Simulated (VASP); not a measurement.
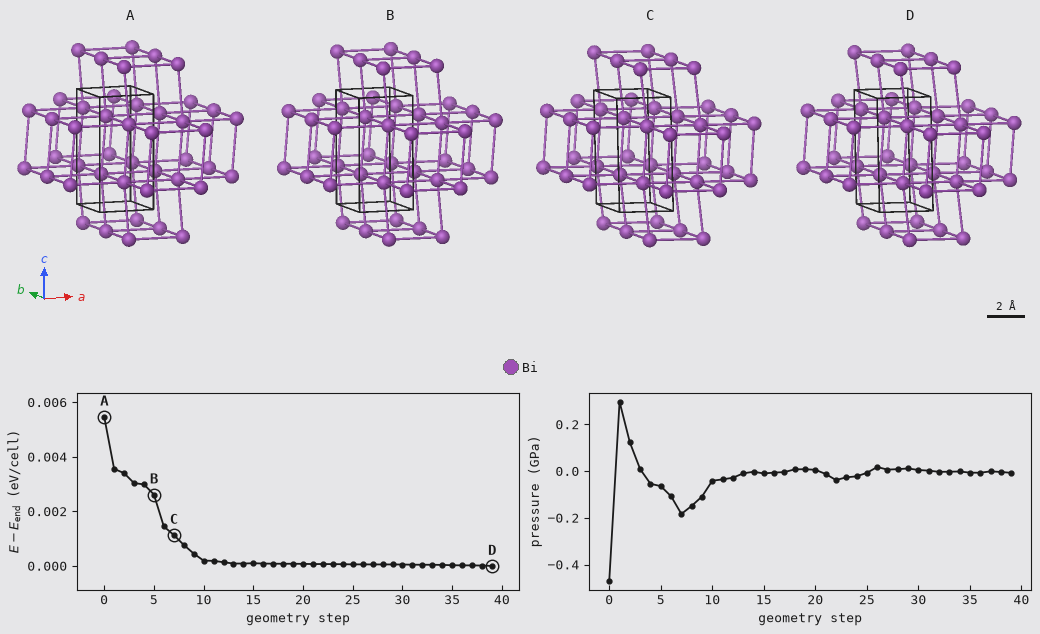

Frames of a relaxation of a crystal of Bi (set up in P2/m), marked on the history of the run. The picture is a ball-and-stick view of the cell of the calculation, repeated 2 × 2 × 1 with one cell outlined, seen slightly off an axis.

The run lets cell and atoms move.

These are results of VASP, Kohn-Sham DFT of a periodic cell, PBEsol, VASP PAW PBE potentials, recommended, not measurements.

Input file:
```
SYSTEM = Bi
PREC = Accurate ; ENCUT = 600
EDIFF = 1E-7 ; ISMEAR = -1
SIGMA = 0.05 ; LREAL = .False.
LASPH = .True. ; NELM = 80
ALGO = Normal ; ISIF = 3
LWAVE = .False. ; LCHARG = .False.
GGA = PS ; IBRION = 2
NSW = 40 ; EDIFFG = -0.005
```

Launched with:
```bash
cat potpaw_PBE.64/Bi_d/POTCAR > POTCAR
mpirun -np 1 vasp_std > vasp.out
```

Describe the path.

The relaxation stopped without meeting its thresholds, so the last structure isn't shown to be converged. The largest moves relative to the cell, 0.023 Å, are those of Bi atoms. Cell: a 3.238 → 3.219 Å (−0.6 %), b 3.222 → 3.236 Å (+0.4 %), c 6.444 → 6.392 Å (−0.8 %), β 90.7° → 93.4°. Volume −1.1 %. Some distances before and after: Bi–Bi 3.226 → 3.188 Å, Bi–Bi 3.238 → 3.219 Å, Bi–Bi 3.222 → 3.236 Å, Bi–Bi 3.244 → 3.238 Å. Among the angles between lasting bonds that change: Bi–Bi–Bi 95.8° → 99.2°, Bi–Bi–Bi 84.2° → 80.8°. The space group stays P2/m (No. 10). The energy falls by 5.5 meV per cell of the calculation in 39 geometry steps. The largest force component goes from 0.012 to 0.0072 eV/Å. The pressure goes from −0.47 to −0.01 GPa. It ran on 1 thread of Intel(R) Xeon(R) 6975P-C (Granite Rapids), on a shared host. From step 0 to 5: volume −0.8 %, energy −2.9 meV per cell of the calculation. From step 5 to 7: energy −1.5 meV per cell of the calculation. From step 7 to 39: volume −0.4 %, energy −1.1 meV per cell of the calculation.

Cost: the PBEsol cell relaxation behind this (2 atoms in its input) lasted 20 min of wall time on one MPI rank of Intel Xeon 6975P-C (Granite Rapids). The machine was shared with other jobs.
